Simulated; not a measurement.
# Run report: BC₃₀, single-point calculation (part 2 of 2)

The same run, continued: BC₃₀ (defect cell, 31 atoms in the cell); DFT, PBE, dispersion d3bj, plane waves, PAW, spin-polarised; cutoff 420 eV, 2×2×2 k-mesh, Gaussian smearing of 0.02 eV, collinear spins. The structure derives from a Materials Project entry. Some settings of this run were made unusual or wrong on purpose.

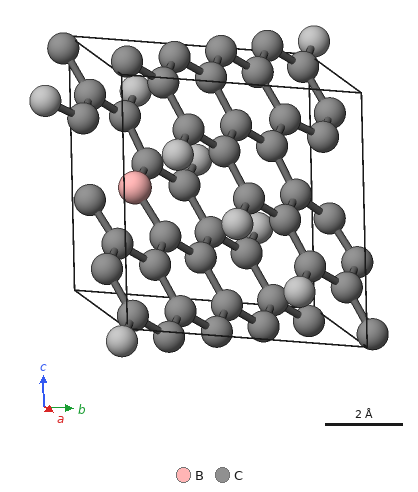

*The input geometry (ball-and-stick view of the cell of the calculation, seen slightly off an axis; neighbours outside the cell are drawn fainter).*

**Output, continued**
```
Per-site moments (μB) at R_I (Å): [(0.001011411720081438, 0.6280248272428104), (-0.005398376719291441, 0.5809509177000837), (-0.002267191525238962, 0.5845858893454592), (0.0024258902129677988, 0.5780181483272855), (0.002281153274626571, 0.5780080635622695), (0.0025535543993240825, 0.5735759032837452), (-0.0029521700690448797, 0.5841810215308816), (-0.0023434449474523385, 0.5846276596052219), (-0.0012891867500193798, 0.5873042673175047), (-0.0034452472592986726, 0.578862772483731), (-0.00023458980651254352, 0.5862507562328674), (-0.0054607483280031, 0.5809637646380865), (-0.0030314047744141727, 0.5841749811032394), (-0.003935723703603696, 0.5846860340114342), (-0.00392845311547822, 0.5789921869811709), (0.0026498137190278303, 0.5735963514312604), (0.14361851829002803, 0.5735759032837452), (0.010236734826218093, 0.5841810215308816), (0.003394861630672903, 0.5894466984882126), (0.015655777950813996, 0.5780181483272855), (0.012072050300634598, 0.586300006402729), (0.007671541359723769, 0.5873042673175047), (0.008028476112763264, 0.5846276596052219), (0.0031958625514650566, 0.5895979970764528), (0.013581584153203818, 0.5841811576183369), (0.012802474504329614, 0.5862014757330649), (0.021684772395304364, 0.5846860340114342), (0.010653612562855451, 0.5841749811032394), (0.00818218186015407, 0.5845858893454592), (0.01446616428928125, 0.5780080635622695), (0.14539687170994925, 0.5735963514312604)]
Free energy (F): -7682.251176 eV
Harris-Foulkes:  -7682.251176 eV  (|F-HF|=7.29e-10)
Internal energy: -7682.251176 eV  (E = F + TS)
E sigma→0 (E₀):  -7682.251176 eV
Fermi energy:    6.182930 eV
--- Per-component energies (eV) ---
  E_band       = -291.070765
  E_kinetic    = 2759.208243
  E_local      = -4784.101024  (includes V_loc(G=0)·N_el)
  E_nonlocal   = 831.373878
  E_hartree    = 1460.609423
  E_xc         = -1466.676844
  E_vxc        = -1813.794837  (∫ρ·V_xc dr)
  E_paw        = -3057.456278  (= ΣΔE_a)
  E_vpaw       = -204.976133  (= ΣTr[D̂ρ^β])
  E_aug_tail   = 0.000218  (compensation charges beyond the density's cutoff)
  E_ewald      = -3420.404152
  E_disp       = -4.804640  (pairwise vdW)
  E_smearing   = -0.000000  (= −TS)
  E_closure    = 0.000000  (closes the sum)
  Σ components = -7682.251176   (vs F -7682.251176, Δ=0.00e0)
--- Forces (eV/Å), atoms counted from 1 ---
  atom   1  B      0.00980704    -0.00933376    -0.00408000
  atom   2  C      0.00146564    -0.00036941    -0.00066905
  atom   3  C     -0.00024280    -0.00041188     0.00005639
  atom   4  C     -0.00050596     0.00611478     0.00280616
  atom   5  C     -0.00260484     0.00259843     0.00274989
  atom   6  C      0.00076974     0.00154352    -0.00017341
  atom   7  C      0.00017955     0.00041215     0.00033474
  atom   8  C      0.00076369    -0.00054908    -0.00050027
  atom   9  C     -0.00124040    -0.00055310    -0.00026603
  atom  10  C      0.00001200    -0.00026297    -0.00004185
  atom  11  C      0.00006244     0.00064814    -0.00002391
  atom  12  C      0.00010701     0.00076174     0.00076881
  atom  13  C      0.00038970    -0.00010037     0.00016676
  atom  14  C      0.00005075     0.00005696    -0.00014966
  atom  15  C      0.00008403     0.00062177    -0.00007085
  atom  16  C      0.00027500    -0.00092520    -0.00088330
  atom  17  C     -0.00398959    -0.00113318    -0.00162548
  atom  18  C     -0.00055465     0.00004475     0.00017245
  atom  19  C     -0.00114158    -0.00181011     0.00118844
  atom  20  C     -0.00106008     0.00198033    -0.00065534
  atom  21  C     -0.00069942    -0.00010175     0.00015560
  atom  22  C      0.00027086     0.00070001     0.00005774
  atom  23  C     -0.00126090    -0.00012202     0.00039681
  atom  24  C      0.00000473     0.00001927    -0.00031745
  atom  25  C      0.00007685    -0.00049794    -0.00010729
  atom  26  C      0.00052001     0.00024038    -0.00029170
  atom  27  C      0.00006968    -0.00083096     0.00018387
  atom  28  C     -0.00055427    -0.00034642    -0.00072840
  atom  29  C      0.00010367    -0.00086096    -0.00007512
  atom  30  C     -0.00038502     0.00178053    -0.00087927
  atom  31  C     -0.00075002     0.00068394     0.00250034
  max |Σ_I F_I| component: 2.29e-5 eV/Å
--- Band table (eV; the first three rows and the last of 8) ---
  k-point 0 ↑: bands = ["-12.8127", "-11.5715", "-11.5610", "-11.5110", "-11.3309", "-11.0814", "-10.2853", "-8.6855", "-8.6135", "-8.6112", "-8.4514", "-8.3252", "-8.0305", "-7.5405", "-7.3852", "-6.6644", "-6.3766", "-5.9881", "-5.1507", "-3.9570", "-3.9242", "-3.7676", "-3.6443", "-2.8997", "-2.5443", "-2.3963", "-2.2217", "-2.1712", "-1.7762", "-1.6787", "-1.4946", "-0.9516", "-0.8648", "-0.7867", "-0.5109", "-0.2755", "-0.0264", "0.0346", "0.0646", "0.3058", "0.3900", "0.8022", "0.8095", "1.4265", "1.4843", "1.5257", "1.6352", "1.6989", "2.0612", "2.3574", "2.3844", "3.0992", "3.2921", "3.7644", "3.8010", "3.8123", "3.9310", "3.9637", "4.0606", "4.2391", "4.7233", "5.9038", "6.7193", "8.4550", "8.5037", "8.6444", "9.3137", "9.3545", "9.4062", "9.5143", "9.6894", "10.0836", "11.5490", "12.9312", "13.0287", "13.1766", "13.5629", "13.7075", "13.7426", "13.7840", "13.9929", "14.0706", "14.1456", "14.1745", "14.2704", "14.6113", "14.7178", "14.8475", "14.8870", "15.2812", "15.4687", "15.6662", "15.8605", "16.5714", "17.2071", "17.2143", "17.2538", "17.3293", "17.3755", "17.5350"]
  k-point 1 ↑: bands = ["-12.6360", "-12.2662", "-11.7210", "-11.5246", "-10.4181", "-10.3340", "-10.1459", "-9.9212", "-9.4854", "-8.8825", "-8.3866", "-8.3302", "-7.6645", "-7.4526", "-6.5739", "-6.0515", "-5.6858", "-5.5621", "-5.2698", "-5.2189", "-4.5838", "-4.2578", "-3.4328", "-3.0912", "-2.9921", "-2.7858", "-2.3556", "-2.2555", "-1.4068", "-1.2292", "-1.1204", "-0.6845", "-0.5815", "-0.3985", "-0.2939", "-0.0286", "0.1266", "0.2197", "0.3191", "0.3780", "0.4820", "0.5889", "0.7266", "1.0351", "1.3574", "1.4572", "1.5990", "1.8707", "2.0521", "2.5484", "2.6041", "2.7340", "2.7864", "2.8453", "3.1903", "3.2568", "3.6694", "3.9405", "4.8357", "4.9448", "5.6015", "5.9531", "6.6822", "7.7474", "8.0799", "8.7168", "8.8102", "9.2617", "9.4827", "9.7546", "10.4073", "11.0436", "11.5336", "11.7056", "12.0045", "12.2706", "13.6045", "14.0704", "14.3071", "14.4692", "14.5038", "14.7001", "14.7771", "14.9413", "15.0496", "15.3500", "15.4980", "15.6692", "15.7101", "15.7606", "15.8846", "15.9474", "16.0268", "16.1983", "16.4158", "16.4787", "16.6060", "16.7393", "16.8311", "16.8654"]
  k-point 2 ↑: bands = ["-12.5824", "-12.3554", "-11.8183", "-11.3178", "-10.4856", "-10.2641", "-10.1961", "-9.9566", "-9.2929", "-9.2578", "-8.2670", "-8.2281", "-7.9996", "-6.7588", "-6.5612", "-6.3455", "-5.8192", "-5.5291", "-5.2669", "-5.1466", "-4.6672", "-4.3889", "-3.5675", "-3.3378", "-2.8372", "-2.7720", "-2.2027", "-1.6079", "-1.5690", "-1.2311", "-0.9925", "-0.8093", "-0.7251", "-0.5419", "-0.0808", "-0.0480", "0.0381", "0.1026", "0.2293", "0.2913", "0.6243", "0.7197", "0.7568", "1.2139", "1.2516", "1.5115", "1.6218", "1.7374", "1.8768", "2.1690", "2.5944", "2.6912", "2.9008", "3.0153", "3.1348", "3.4358", "3.5498", "3.9876", "4.6505", "5.4238", "5.5585", "6.0028", "6.5466", "7.7164", "8.4422", "8.7460", "8.8456", "8.9004", "9.3526", "9.6734", "10.3877", "11.0690", "11.4997", "11.7689", "12.1682", "12.2271", "13.5125", "14.2386", "14.3029", "14.3871", "14.6484", "14.7214", "14.8248", "15.0059", "15.2740", "15.3549", "15.5266", "15.6285", "15.6388", "15.7180", "15.8287", "15.8784", "16.0638", "16.1645", "16.3186", "16.5032", "16.5678", "16.6733", "16.7779", "16.7877"]
  k-point 3 ↓: bands = ["-12.6122", "-12.2392", "-11.6929", "-11.4844", "-10.3859", "-10.2989", "-10.1067", "-9.8970", "-9.4499", "-8.8258", "-8.3661", "-8.3061", "-7.6110", "-7.3865", "-6.5411", "-6.0033", "-5.6624", "-5.5379", "-5.2474", "-5.1701", "-4.5250", "-4.2164", "-3.3903", "-3.0587", "-2.9685", "-2.7185", "-2.3234", "-2.2028", "-1.3639", "-1.2026", "-1.0773", "-0.6579", "-0.5470", "-0.3726", "-0.2423", "0.0156", "0.1538", "0.2639", "0.3604", "0.4175", "0.5040", "0.6323", "0.7526", "1.0843", "1.3956", "1.5605", "1.6223", "1.9141", "2.0857", "2.6196", "2.6976", "2.7762", "2.8245", "2.8731", "3.2958", "3.4633", "3.7018", "4.0240", "4.8938", "5.0493", "5.6630", "6.6021", "7.0527", "7.7954", "8.1770", "8.7369", "8.8343", "9.3579", "9.6687", "9.8218", "10.4765", "11.1066", "11.5937", "11.7964", "12.0602", "12.3177", "13.6845", "14.0958", "14.3180", "14.4107", "14.5499", "14.7254", "14.8932", "15.0063", "15.0842", "15.3860", "15.5401", "15.6719", "15.7594", "15.7987", "15.8992", "15.9899", "16.0630", "16.2327", "16.4672", "16.5319", "16.6611", "16.7787", "16.8129", "16.9172"]
```

**What the run reported**

| quantity | value |
| --- | --- |
| outcome | converged |
| electrons treated | 123 |
| free energy | −7682.2512 eV |
| Fermi energy | 6.183 eV |
| gap on the k-point mesh | 0.36 eV |
| net moment of the cell | 1.00 μB |
| integrated absolute moment | 1.26 μB |
| largest force (length of the vector) | 0.014 eV/Å |
| wall time | 12 s (CPU time 46 s) |
| peak memory | 0.83 GiB |

The input was spoiled on purpose: a spin that needn't suit the system (`magnetization`). The run converged; whether the setting changed the result can't be told without a sound run beside it.
